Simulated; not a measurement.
# Geometry relaxation, with input and output: TaN (part 2 of 2)

The same run, continued: TaN (2 atoms in the cell); DFT PBE+D3(BJ), scalar-relativistic, plane waves, PAW, no spin polarisation; cutoff 420 eV, 16×16×16 k-mesh, Gaussian smearing of 0.1 eV. The structure derives from an entry of the Crystallography Open Database.

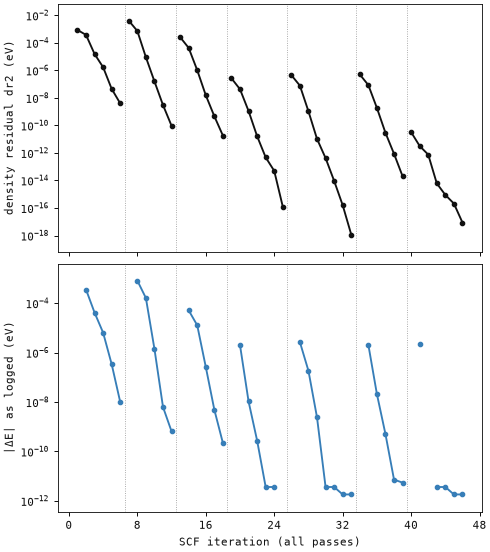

*Convergence of the self-consistent field: density residual dr2 and size of the energy change against the SCF iteration. The dotted lines part the SCF passes of the relaxation: geometry steps, rejected trials and re-solves on a re-selected basis.*

The 7 passes take 6 to 8 iterations each, 46 in all.

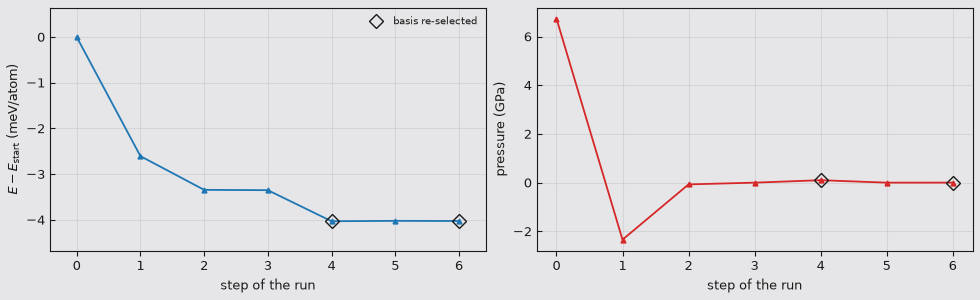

*Progress of the relaxation, step by step (the first geometry is step 0 here and step 1 in the log).*

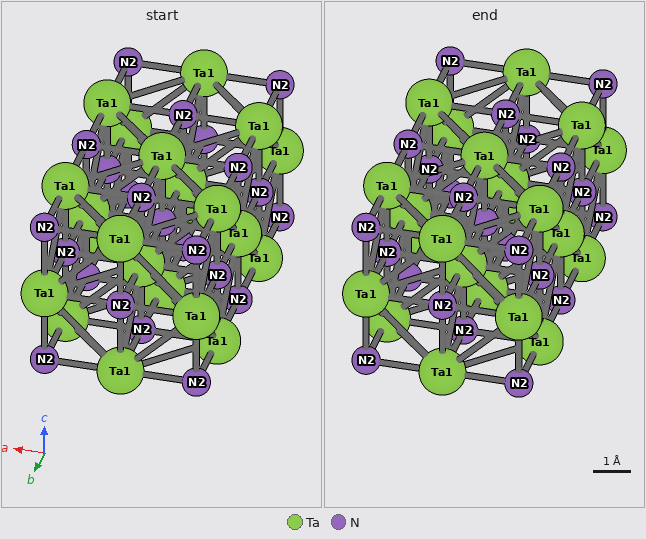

*Before (left) and after (right) the relaxation, at one scale (ball-and-stick view of the cell 4 times as large as that of the calculation, set on its symmetry axes, repeated 1 × 2 × 1, seen at an oblique angle).*

After 4 geometry steps the energy has fallen by 4.0 meV per atom. All forces vanish by symmetry, so only the cell relaxes. Pressure: 6.74 GPa at the start and 0.00 GPa at the end. No atom moves by more than 0.005 Å relative to the cell. Cell: a = b = c 4.358 → 4.385 Å (+0.6 %). Volume +1.9 %. Distances before and after: Ta1–Ta1 3.082 → 3.101 Å, Ta1–N2 2.179 → 2.193 Å. The space group stays Fm-3m (No. 225). The energy change given includes the shifts at the re-selections in mid-walk, which come without any move. A last SCF at the same geometry on a re-selected plane-wave basis shifts the energy by next to nothing (0.0 meV per atom). (Atoms are counted from 1 in the order of the input.)

```
basis re-selected at this cell: Δ(F+E_penalty+E_count) = -7.785e-6 eV, ΔP = +0.001 GPa vs the last step (what re-selecting the basis moved, of the pressure what is left beyond the Pulay correction that the steps carried, after the strain that the cell walked since its last selection, with what the two solves' SCF thresholds leave and, on support functions, any second-order correction that the steps lacked; it is no measure of the basis error at this ecutwfc). This SCF's stress stands 1.60e-3 GPa from its target on what of the cell is left free (relax.cell.stress_tol is 5.00e-2 GPa) and its largest allowed force component is 9.53e-30 eV/Å (relax.f_tol is 5.00e-3 eV/Å): within both
SCF converged after 7 iterations
Free energy (F): -10318.859988 eV
Harris-Foulkes:  -10318.859988 eV  (|F-HF|=7.28e-12)
Internal energy: -10318.854334 eV  (E = F + TS)
E sigma→0 (E₀):  -10318.857161 eV
Entropy (-TS):   -0.005655 eV (-2.827 meV/atom)
Fermi energy:    21.905446 eV
--- Per-component energies (eV) ---
  E_band       = -40.830339
  E_kinetic    = 502.081904
  E_local      = -577.337403  (includes V_loc(G=0)·N_el)
  E_nonlocal   = 60.149680
  E_hartree    = 195.129734
  E_xc         = -280.451814
  E_vxc        = -283.082106  (∫ρ·V_xc dr)
  E_paw        = -8524.486393  (= ΣΔE_a)
  E_vpaw       = -132.902133  (= ΣTr[D̂ρ^β])
  E_aug_tail   = 0.000252  (compensation charges beyond the density's cutoff)
  E_ewald      = -1692.986690
  E_disp       = -0.953603  (pairwise vdW)
  E_smearing   = -0.005655  (= −TS)
  E_closure    = 0.000000  (closes the sum)
  Σ components = -10318.859988   (vs F -10318.859988, Δ=0.00e0)
--- Forces (eV/Å), atoms counted from 1 ---
  atom   1  Ta     0.00000000    -0.00000000     0.00000000
  atom   2  N     -0.00000000     0.00000000    -0.00000000
  max |Σ_I F_I| component: 1.67e-29 eV/Å
--- Stress (GPa, compression-positive) ---
        0.001596      -0.000000      -0.000000
       -0.000000       0.001596      -0.000000
       -0.000000      -0.000000       0.001596
  P = ⅓ Tr σ = 0.0016 GPa (0.016 kbar)
--- Band table (eV; the first three rows and the last of 145) ---
  k-point 0: bands = ["-47.5404", "-13.7874", "-13.7874", "-13.7874", "2.9924", "18.0559", "18.0559", "18.0559", "19.7895", "19.7895", "19.7895", "21.9952", "21.9952", "23.4848", "31.0844", "46.1421", "46.1421"]
  k-point 1: bands = ["-47.5381", "-13.8238", "-13.7906", "-13.7906", "3.0880", "17.5449", "17.7141", "17.7141", "19.9486", "19.9486", "20.0163", "22.3884", "22.3884", "23.7758", "31.3795", "44.6100", "45.3935"]
  k-point 2: bands = ["-47.5318", "-13.9262", "-13.7998", "-13.7998", "3.3645", "16.5052", "17.0042", "17.0042", "20.3204", "20.3204", "20.3546", "23.3464", "23.3464", "24.5186", "32.1988", "42.3647", "43.7437"]
  k-point 144: bands = ["-47.4619", "-14.3132", "-14.3132", "-14.1078", "4.9060", "14.4004", "15.0844", "15.0844", "21.7199", "21.7199", "25.5365", "26.0573", "26.5272", "31.9515", "33.8899", "33.8899", "37.2052"]
--- Relaxed structure (5 steps of the walk, 5 accepted, 2 SCFs on fresh bases) ---
  F+E_penalty+E_count = -10318.85998850 eV   max|allowed force component| = 9.532e-30 eV/Å   (the final SCF, on the basis selected at the relaxed cell)
  cell:  # Å, volume = 21.0806 Å³
    - [-8.156576012033642e-34, 2.1925578593222843, 2.1925578593222843]
    - [2.1925578593222843, -3.006667575348468e-33, 2.1925578593222843]
    - [2.1925578593222843, 2.1925578593222843, -2.4967322961188397e-33]
  atoms:
    - { symbol: Ta, position: [0.5, 0.5, 0.5] }
    - { symbol: N, position: [8.056011460754589e-37, -6.9051526807181156e-37, -6.905152680699274e-37] }
```

### Trajectory as extended XYZ (Å, eV, eV/Å), 7 frames, from step=1 to step=7
```
2
Lattice="0.0000 2.1790 2.1790 2.1790 0.0000 2.1790 2.1790 2.1790 0.0000" Properties=species:S:1:pos:R:3:forces:R:3 step=1 energy=-10318.85194 pressure_GPa=6.74
Ta    2.1790    2.1790    2.1790    0.0000   0.0000   0.0000
N     0.0000    0.0000    0.0000    0.0000   0.0000   0.0000
2
Lattice="0.0000 2.1973 2.1973 2.1973 0.0000 2.1973 2.1973 2.1973 0.0000" Properties=species:S:1:pos:R:3:forces:R:3 step=2 energy=-10318.85715 pressure_GPa=-2.34
Ta    2.1973    2.1973    2.1973    0.0000   0.0000   0.0000
N     0.0000    0.0000    0.0000    0.0000   0.0000   0.0000
2
Lattice="0.0000 2.1925 2.1925 2.1925 0.0000 2.1925 2.1925 2.1925 0.0000" Properties=species:S:1:pos:R:3:forces:R:3 step=3 energy=-10318.85863 pressure_GPa=-0.07
Ta    2.1925    2.1925    2.1925    0.0000   0.0000   0.0000
N     0.0000    0.0000    0.0000    0.0000   0.0000   0.0000
2
Lattice="0.0000 2.1923 2.1923 2.1923 0.0000 2.1923 2.1923 2.1923 0.0000" Properties=species:S:1:pos:R:3:forces:R:3 step=4 energy=-10318.85864 pressure_GPa=0.00
Ta    2.1923    2.1923    2.1923    0.0000   0.0000   0.0000
N     0.0000    0.0000    0.0000    0.0000   0.0000   0.0000
2
Lattice="0.0000 2.1923 2.1923 2.1923 0.0000 2.1923 2.1923 2.1923 0.0000" Properties=species:S:1:pos:R:3:forces:R:3 step=5 energy=-10318.86000 pressure_GPa=0.10
Ta    2.1923    2.1923    2.1923    0.0000   0.0000   0.0000
N     0.0000    0.0000    0.0000    0.0000   0.0000   0.0000
2
Lattice="0.0000 2.1926 2.1926 2.1926 0.0000 2.1926 2.1926 2.1926 0.0000" Properties=species:S:1:pos:R:3:forces:R:3 step=6 energy=-10318.85998 pressure_GPa=0.00
Ta    2.1926    2.1926    2.1926    0.0000   0.0000   0.0000
N     0.0000    0.0000    0.0000    0.0000   0.0000   0.0000
2
Lattice="0.0000 2.1926 2.1926 2.1926 0.0000 2.1926 2.1926 2.1926 0.0000" Properties=species:S:1:pos:R:3:forces:R:3 step=7 energy=-10318.85999 pressure_GPa=0.00
Ta    2.1926    2.1926    2.1926    0.0000   0.0000   0.0000
N     0.0000    0.0000    0.0000    0.0000   0.0000   0.0000
```

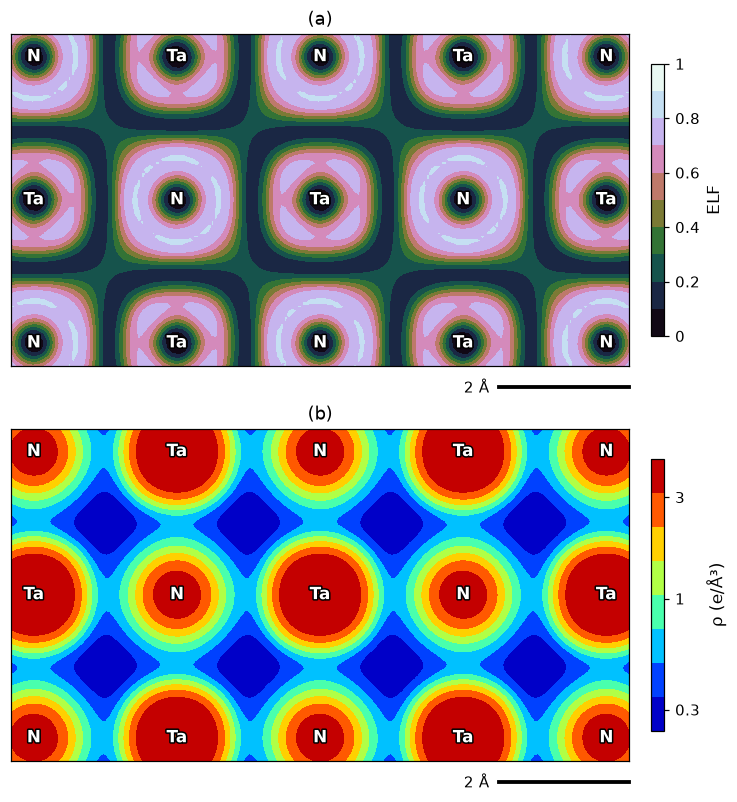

*(a) electron localisation function; (b) valence electron density on the (010) plane of the conventional cell.*

Ta–N (2.19 Å): ρ is about 0.55 e/Å³ halfway; the ELF is about 0.15 at the midpoint; a polar contact without a shared pair, in a metal. Ta–Ta (3.10 Å): the density is about 0.24 e/Å³ at the midpoint; the ELF is about 0.20 at the midpoint (no localised pair between them). Away from the nuclei the density in this plane falls to 0.24 e/Å³ at its lowest. The strong features right at Ta lie inside the PAW spheres (semicore, d or f shells) and say nothing about bonding. The fields are those of the smooth PAW valence density.

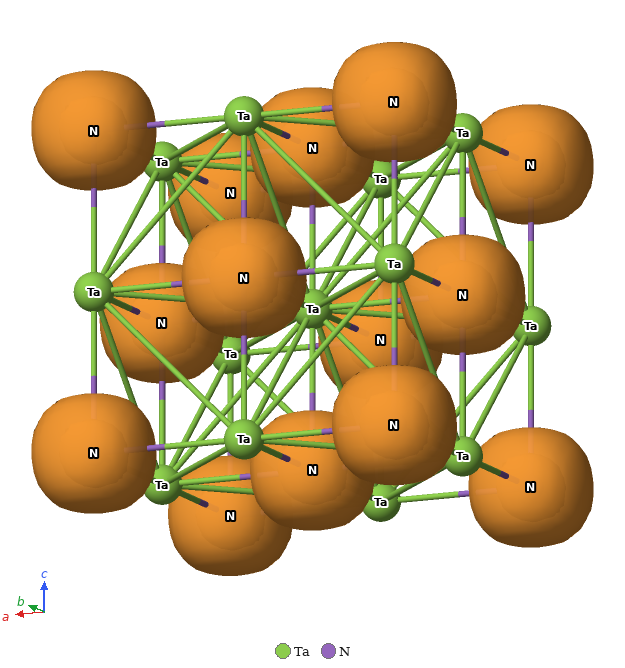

*Isosurface of the ELF at 0.7 (orange), seen at an oblique angle. Only the valence region is drawn (cores and ρ < 0.01 e/Å³ removed). Sticks mark near contacts. The outline is the cell set on symmetry axes.*

Along the contacts the grid gives the following. Ta–N (2.19 Å): the ELF is about 0.15 at the midpoint; no shared pair; the contact is polar. Ta–Ta (3.10 Å): the ELF is about 0.20 at the midpoint; no shared electron pair.

The run was set up as follows.

### Input
```yaml
crystal:
  lattice:
    - [0.0, 2.179, 2.179]
    - [2.179, 0.0, 2.179]
    - [2.179, 2.179, 0.0]
  atoms:
    - { symbol: Ta, position: [0.5, 0.5, 0.5] }
    - { symbol: "N", position: [0.0, 0.0, 0.0] }
basis:
  ecutwfc: 420
kpoints:
  mp_grid: { grid: [16, 16, 16] }
hamiltonian:
  xc: pbe
  dispersion: d3bj
scf:
  occupations: { method: gaussian, width: 0.1 }
output:
  forces: true
  stress: true
  eigenvalues: true
  write_density: true
  write_potential: true
  elf: true
  volumetric_format: npy
relax:
  adjacent_minimum: "off"
  f_tol: 0.005
  max_steps: 80
  cell: { stress_tol: 0.05 }
```

Run as:
```bash
dft run input.yaml --threads 8 --pin off --max-ram 20480MiB --backend cpu --events-out ev --progress --plain --runs-dir out
```

### Summary

| quantity | value |
| --- | --- |
| outcome | converged |
| space group (tolerance 0.01 Å) | Fm-3m (225) |
| electrons treated | 18 |
| free energy | −10318.8600 eV |
| Fermi energy | 21.905 eV |
| gap on the k-point mesh | none (metallic) |
| pressure | 0.00 GPa |
| final volume | 21.08 Å³ |
| largest force (length of the vector) at the end | under 0.001 eV/Å |
| final cell | a = 3.101 Å, b = 3.101 Å, c = 3.101 Å, α = 60.00°, β = 60.00°, γ = 60.00° |
| hardware | 8 threads of Arm Neoverse V2, 24 GiB of memory available, shared host |
| wall time | 4.2 s (CPU time 24 s) |
| peak memory | 0.41 GiB |

### Remarks

Spin–orbit coupling is left out, which matters for Ta.
